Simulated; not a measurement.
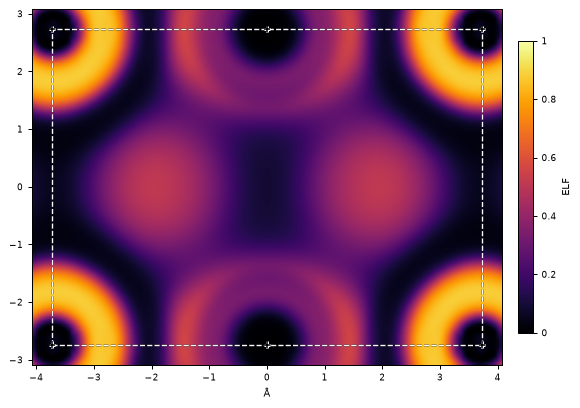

The ELF on a plane through atoms (crosses mark nuclei in the plane).

The calculation used an electronic-structure code, DFT r2SCAN, scalar-relativistic, plane waves, PAW.

Candidates:
A. TiO$_{2}$, a = 4.80 Å, b = 4.87 Å, c = 5.04 Å, α = 90.00°, β = 99.88°, γ = 90.00°. Space group P2₁/c; a cell that goes back to a database of computed crystals (as listed there, or changed since), not necessarily the ambient phase; computed without spin polarisation.
B. HfO$_{2}$, a = 4.67 Å, b = 4.67 Å, c = 3.16 Å, α = 90.00°, β = 90.00°, γ = 90.00°. Space group P4₂/mnm; a cell that goes back to a database of computed crystals (as listed there, or changed since), not necessarily the ambient phase; computed pressure about 25 GPa in this cell.
C. BaSn$_{5}$, a = 5.47 Å, b = 5.47 Å, c = 7.46 Å, α = 90.00°, β = 90.00°, γ = 120.00°. Space group P6/mmm; a structure from a database of computed crystals, not necessarily the ambient phase; changed on purpose from its base cell (volume × 1.06, shape and atoms relaxed).

### Which candidate gave the map?

Candidate C: BaSn$_{5}$ on the (11̄0) plane of the conventional cell, which holds Ba and Sn. Ba–Sn (3.73 Å): the ELF peaks at about 0.55 in the valence shell of Sn, 1.4 Å from its nucleus, and drops to about 0.05 between the two atoms; no localised pair shows between them.

Timing: 3 timed runs behind this (inputs of 6 to 12 atoms) took 3.1 to 4.9 min of wall time each, on 1 to 2 threads of AMD EPYC (Zen 3) or Arm Neoverse V1. Of these: r2SCAN single point (12 atoms), 4.7 min on 2 threads; r2SCAN fixed-volume relaxation (6 atoms), 4.9 min on one thread. This isn't a like-for-like benchmark. The hosts were shared, and the program was a development build.
